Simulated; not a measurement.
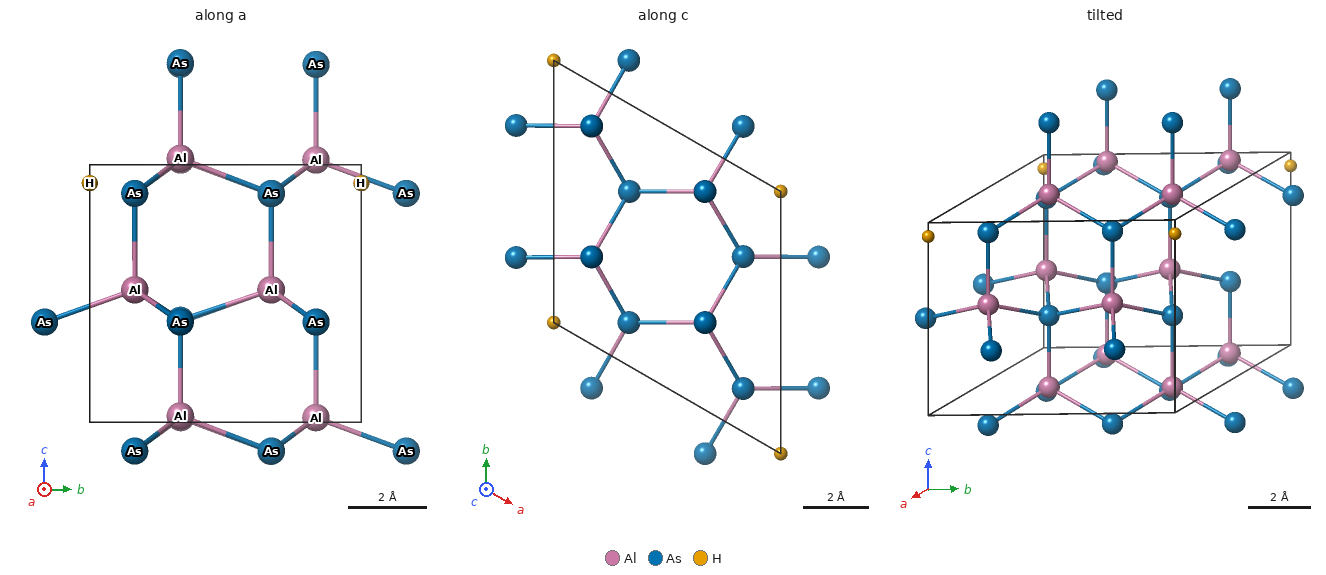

We look at a ball-and-stick model of the crystal along the a axis, along the c axis and slightly off an axis. The edges of the conventional unit cell are marked. Some atoms of the next cells are drawn as well.

State composition, symmetry and coordination.

Its composition is Al8As8H. Its lattice is primitive hexagonal, its space group P3m1 (No. 156). In the cell are 8 Al, 8 As, 1 H, which makes 1 formula unit. Each Al atom is coordinated by four As in a tetrahedral arrangement at about 2.5 Å. Each As atom has four Al in a tetrahedral arrangement at about 2.5 Å around it. The bonds build a three-dimensional framework; H atoms stand without bonds in the drawing.

The cell started as a structure listed in the Materials Project, repeated into a supercell with a point defect put in. The atoms were relaxed in a fixed cell with DFT PBE, scalar-relativistic, plane waves, PAW.

Run time: the PBE relaxation behind this (17 atoms in its input) took 22 s of wall time on 4 threads of virtual AMD Turin (Zen 5), with a peak memory of 0.98 GiB. The host was shared, so the time is rough. The program was a development build.
